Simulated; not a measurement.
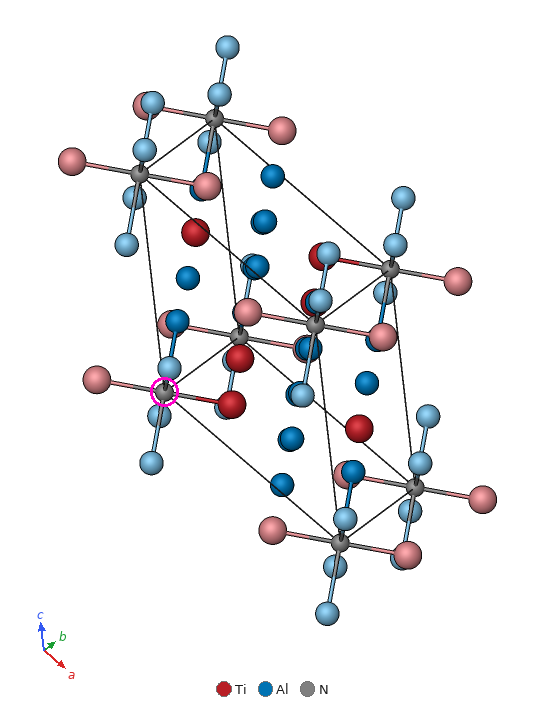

Shown here is a ball-and-stick view of the crystal, taken slightly off an axis. Atoms at the boundary of the simulation cell (the box) are drawn once for each face, edge or corner they touch. Periodic images bonded to atoms of the box are shown as well, in fainter colours.

Sticks mark Al–N up to 2.50 Å, N–Ti up to 2.51 Å (cut-off distances).

The composition is Ti$_{5}$Al$_{15}$N.

### Describe the bonded network.

The bonds build separate Ti2Al4N groups; some Al and some Ti atoms get no bond from the drawing's distance rule.

### Give the element and the coordination of the marked atom.

It is the only nitrogen atom in the cell, bonded to four Al and two Ti in a distorted octahedral arrangement.

The model was built from a structure listed in the Materials Project, repeated into a supercell with a point defect put in. Later steps of the study changed the cell or its atoms. The atoms were relaxed in a fixed cell with DFT PBE, scalar-relativistic, plane waves, PAW.

Time and hardware: the PBE relaxation behind this (21 atoms in its input) took 1.7 min (wall time) on 4 threads of Intel Xeon Platinum 8259CL (Skylake/Cascade Lake), with a peak memory of 1.3 GiB. The host was shared, and the program was a development build.
